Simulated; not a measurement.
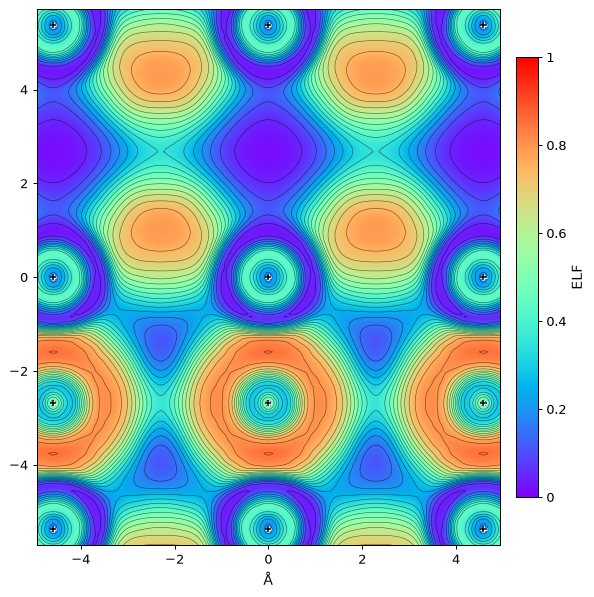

The electron localisation function on a plane through atoms (crosses mark nuclei in the plane).

All numbers below come from DFT, PBE, PAW with the program's default frozen-core files, scalar-relativistic.

Candidates:
A. Se, a = 4.34 Å, b = 4.36 Å, c = 4.95 Å, α = 90.57°, β = 90.21°, γ = 119.57°. Space group P1; changed on purpose from its base cell (equal xy, yz and zx shear strains of +1 %, PAW files); not relaxed (largest force 1.2 eV/Å); computed pressure about 6 GPa in this cell.
B. Be, a = 3.78 Å, b = 3.78 Å, c = 2.28 Å, α = 90.00°, β = 90.00°, γ = 90.00°. Space group P4₂/mnm; a structure from a database of computed crystals, not necessarily the ambient phase; changed on purpose from its base cell (equal xx and yy strain of +1 %, PAW files); computed pressure about −2 GPa in this cell.
C. Mg2Si, a = 4.59 Å, b = 4.59 Å, c = 10.74 Å, α = 90.00°, β = 90.00°, γ = 120.00°. Space group R-3m; changed on purpose from its base cell (equal xy, yz and zx shear strains of -3 %, PAW files).

Which candidate gave the map?

Answer. Candidate C: Mg2Si on the (010) plane of the conventional cell, which holds Mg and Si. Mg–Si (2.68 Å): the ELF peaks at about 0.85 in the valence shell of Si, 1.1 Å from its nucleus, and is about 0.80 at the midpoint.

Timing: 3 timed runs behind this (inputs of 3 to 4 atoms) took 1.5 to 22 s of wall time each, on one thread of Intel Xeon 6975P-C (Granite Rapids). Launch command of the longest: `dft run input.yaml --threads 1 --pin off --max-ram 4096MiB --backend cpu --events-out ev --progress --plain --runs-dir out`. The hosts were shared, and the program was a development build.
